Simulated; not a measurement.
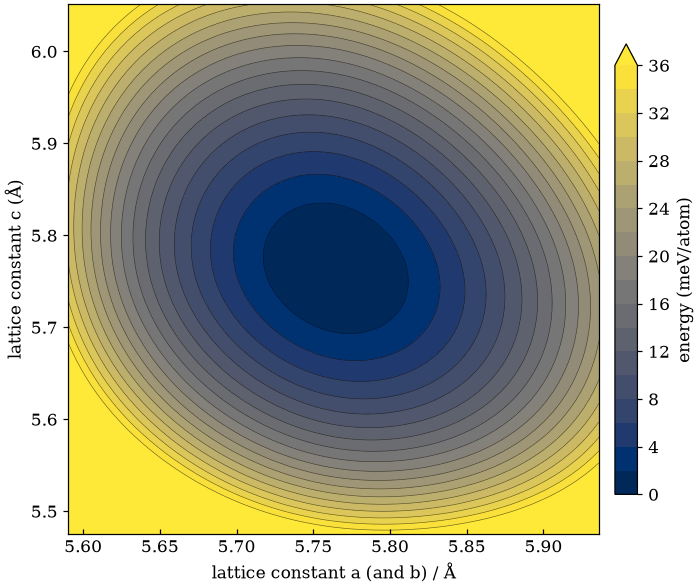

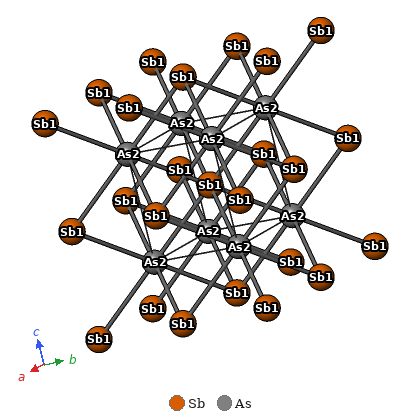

Energy landscape of SbAs (Fm-3m, No. 225; 2 atoms in the cell). The energy is mapped over the lattice constants a and c of the conventional cell. The first coordinate is: lattice constant a (and b); the second: lattice constant c. Nothing is relaxed (symmetry fixes all fractional coordinates). Grid: 5 × 5 points. Points are written as (first, second). Energies: meV/atom, counted from the lowest grid point. Method: DFT PBEsol, scalar-relativistic, plane waves, PAW. Settings: cutoff 420 eV, k-mesh 14×14×14, gaussian smearing 0.15 eV, no spin polarisation.

Drawn: filled contours, one colour for all values above the top of the scale. Between grid points the surface is interpolated. The second picture is the structure at the lowest point

### Where are the wells?

The lowest grid point is at (5.763 Å, 5.763 Å). It is the only kind of minimum in the scanned range. The highest grid point, (5.590 Å, 5.475 Å), lies 81.3 meV/atom above the lowest. Round the minimum the valley is somewhat tilted: raising lattice constant a (and b) shifts the best value of lattice constant c downwards (coupling k₁₂/√(k₁₁k₂₂) about 0.2).

The values on the grid:

```csv
"lattice constant c ↓, lattice constant a (and b) →",5.590,5.677,5.763,5.850,5.936
6.051,47.7,30.4,28.3,39.5,62.0
5.907,32.5,12.3,7.7,16.6,37.1
5.763,30.2,7.2,0.0,6.3,24.2
5.619,44.6,18.9,8.7,12.1,27.8
5.475,81.3,51.8,38.4,39.7,53.3
```

The input of one point:

```yaml
crystal:
  lattice:
    - [2.0376765483, 1.1764531037, 3.3272225788]
    - [-2.0376765483, 1.1764531037, 3.3272225788]
    - [0.0, -2.3529062074, 3.3272225787]
  atoms:
    - { symbol: Sb, position: [0.5, 0.5, 0.5] }
    - { symbol: As, position: [0.0, 0.0, 0.0] }
basis:
  ecutwfc: 420
kpoints:
  mp_grid: { grid: [14, 14, 14] }
hamiltonian:
  xc: pbesol
scf:
  occupations: { method: gaussian, width: 0.15 }
output:
  forces: true
  stress: true
  eigenvalues: true
  write_density: true
  write_potential: true
  elf: true
  volumetric_format: npy
```

Time for the 25 points that were run: 7.3 min on 1 thread of Intel(R) Xeon(R) 6975P-C (Granite Rapids) (shared host).
